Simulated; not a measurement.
CO2

Input

```
crystal:
  lattice:
    - [0.0, 0.0, 9.6179696602]
    - [0.0, -8.8533840848, 4.8089848301]
    - [8.8533840848, 0.0, 4.8089848301]
  atoms:
    - { symbol: C, position: [0.5, 0.25, 0.25] }
    - { symbol: C, position: [0.0, 0.25, 0.25] }
    - { symbol: C, position: [0.25, 0.75, 0.25] }
    - { symbol: C, position: [0.75, 0.75, 0.25] }
    - { symbol: C, position: [0.25, 0.25, 0.75] }
    - { symbol: C, position: [0.75, 0.25, 0.75] }
    - { symbol: C, position: [0.5, 0.75, 0.75] }
    - { symbol: C, position: [0.0, 0.75, 0.75] }
    - { symbol: C, position: [0.25, 0.5, 0.0] }
    - { symbol: C, position: [0.75, 0.5, 0.0] }
    - { symbol: C, position: [0.0, 0.0, 0.0] }
    - { symbol: C, position: [0.5, 0.0, 0.0] }
    - { symbol: C, position: [0.0, 0.5, 0.5] }
    - { symbol: C, position: [0.5, 0.5, 0.5] }
    - { symbol: C, position: [0.25, 0.0, 0.5] }
    - { symbol: C, position: [0.75, 0.0, 0.5] }
    - { symbol: O, position: [0.593373761, 0.156626239, 0.156626239] }
    - { symbol: O, position: [0.093373761, 0.156626239, 0.156626239] }
    - { symbol: O, position: [0.343373761, 0.656626239, 0.156626239] }
    - { symbol: O, position: [0.843373761, 0.656626239, 0.156626239] }
    - { symbol: O, position: [0.343373761, 0.156626239, 0.656626239] }
    - { symbol: O, position: [0.843373761, 0.156626239, 0.656626239] }
    - { symbol: O, position: [0.593373761, 0.656626239, 0.656626239] }
    - { symbol: O, position: [0.093373761, 0.656626239, 0.656626239] }
    - { symbol: O, position: [0.406626239, 0.343373761, 0.343373761] }
    - { symbol: O, position: [0.906626239, 0.343373761, 0.343373761] }
    - { symbol: O, position: [0.156626239, 0.843373761, 0.343373761] }
    - { symbol: O, position: [0.656626239, 0.843373761, 0.343373761] }
    - { symbol: O, position: [0.156626239, 0.343373761, 0.843373761] }
    - { symbol: O, position: [0.656626239, 0.343373761, 0.843373761] }
    - { symbol: O, position: [0.406626239, 0.843373761, 0.843373761] }
    - { symbol: O, position: [0.906626239, 0.843373761, 0.843373761] }
    - { symbol: O, position: [0.25, 0.406626239, 0.093373761] }
    - { symbol: O, position: [0.75, 0.406626239, 0.093373761] }
    - { symbol: O, position: [0.0, 0.906626239, 0.093373761] }
    - { symbol: O, position: [0.5, 0.906626239, 0.093373761] }
    - { symbol: O, position: [0.0, 0.406626239, 0.593373761] }
    - { symbol: O, position: [0.5, 0.406626239, 0.593373761] }
    - { symbol: O, position: [0.25, 0.906626239, 0.593373761] }
    - { symbol: O, position: [0.75, 0.906626239, 0.593373761] }
    - { symbol: O, position: [0.25, 0.093373761, 0.406626239] }
    - { symbol: O, position: [0.75, 0.093373761, 0.406626239] }
    - { symbol: O, position: [0.0, 0.593373761, 0.406626239] }
    - { symbol: O, position: [0.5, 0.593373761, 0.406626239] }
    - { symbol: O, position: [0.0, 0.093373761, 0.906626239] }
    - { symbol: O, position: [0.5, 0.093373761, 0.906626239] }
    - { symbol: O, position: [0.25, 0.593373761, 0.906626239] }
    - { symbol: O, position: [0.75, 0.593373761, 0.906626239] }
basis:
  ecutwfc: 420
  xc_grid: 2
kpoints:
  mp_grid: { grid: [2, 2, 2], shift: [0.0, 0.0, 0.0] }
hamiltonian:
  xc: pbe
  dispersion: d3bj
scf:
  occupations: { method: gaussian, width: 0.01 }
output:
  forces: true
  stress: true
  eigenvalues: true
  write_density: true
  write_potential: true
  elf: true
  volumetric_format: npy
```

Run with:

```sh
dft run input.yaml --threads 4 --pin off --max-ram 6144MiB --backend cpu --events-out ev --progress --plain --runs-dir out
```

Space group P4₂/mnm; a cell that goes back to a database of computed crystals (as listed there, or changed since), not necessarily the ambient phase.

These are results of an electronic-structure code, DFT PBE+D3(BJ), scalar-relativistic, plane waves, PAW, not measurements.

### What can the converged valence pseudo-density and electron localisation function tell about the bonding?

C–O (1.17 Å): the density is about 3.6 e/Å³ at the midpoint; the ELF peaks at about 0.80 between the atoms (inside overlapping PAW spheres, so only a guide): a multiple bond.

### Does the calculation give a band gap?

It is gapped, with a Kohn–Sham gap of 6.5 eV at the computed k-points (the band edges may lie off the mesh, which would make the gap smaller).

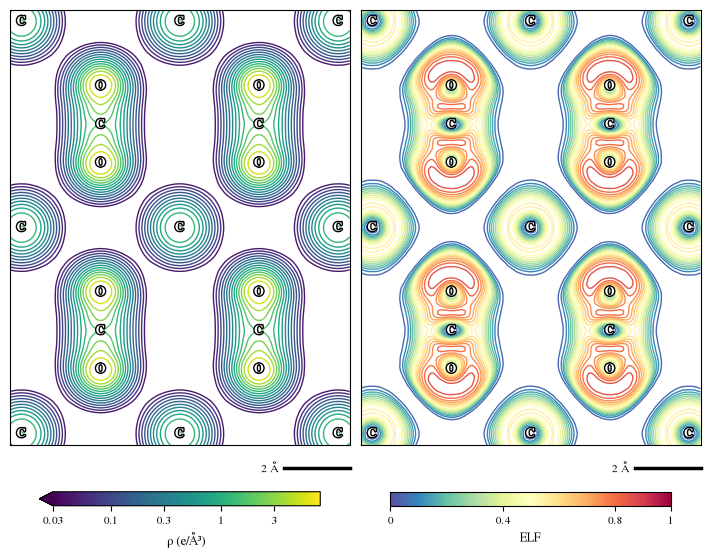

Computed valence pseudo-density and electron localisation function on the (011) plane of the calculation cell, in this order. 

Core electrons are frozen (PAW), and the valence fields are smoothed inside the atomic spheres.

Time and hardware: a run of the PBE+D3(BJ) single point behind this (48 atoms in its input) took 13 s of wall time on 4 threads of Arm Neoverse V1, with a peak memory of 2.4 GiB. The host was shared with other jobs. The program was a development build.
